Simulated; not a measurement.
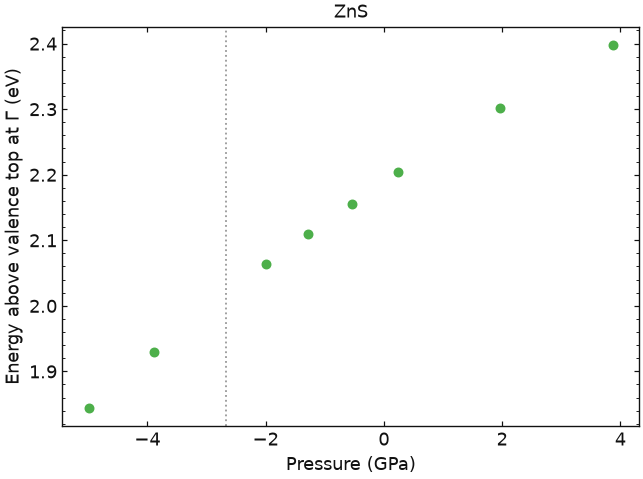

Lowest conduction level at Γ, counted from the valence-band top at Γ. One run is left out (dotted line).

System: wurtzite ZnS, space group P6_3mc, 4 atoms in the cell. The cell is scaled at fixed shape and fractional positions. At 19.60 Å³/atom, a = 3.811 Å, c = 6.234 Å (hexagonal axes). Method: PBEsol, built-in PAW set, no spin polarisation, no spin-orbit coupling, 8×8×5 k mesh, 420 eV cutoff, Fermi-Dirac smearing of 0.03 eV.

| pressure | Γ (eV) | volume (Å³/atom) |
| --- | --- | --- |
| −5.0 GPa | 1.84 | 20.78 |
| −3.9 GPa | 1.93 | 20.39 |
| −2.0 GPa | 2.06 | 19.80 |
| −1.3 GPa | 2.11 | 19.60 |
| −0.5 GPa | 2.16 | 19.41 |
| 0.2 GPa | 2.20 | 19.21 |
| 2.0 GPa | 2.30 | 18.82 |
| 3.9 GPa | 2.40 | 18.43 |

Estimate the values at −2.7 GPa.

A fit through the other points gives 2.02 eV at Γ (a parabola). The run itself gives 2.02 eV, within 0.01 eV of the estimate.

What is the pressure coefficient?

A straight line through the points has a slope of +62 at Γ (meV per GPa).

The valence top at Γ is single at −5.0 GPa and twofold at 3.9 GPa, so the reference level changes its character along the series. The PAW data sets were made with another functional. LDA, GGA and most meta-GGA functionals understate gaps. The usual form of ZnS is zincblende, though both occur.

Run times: 9 timed runs behind this (inputs of 4 atoms) needed 2 to 25 s of wall time each (median 2.1 s), on one thread of AMD EPYC 9R45 (Zen 5). Launch command: `dft run input.yaml --threads 1 --pin off --max-ram 6144MiB --backend cpu --events-out ev --progress --plain --runs-dir out`. The hosts were shared with other jobs. The program was a development build.
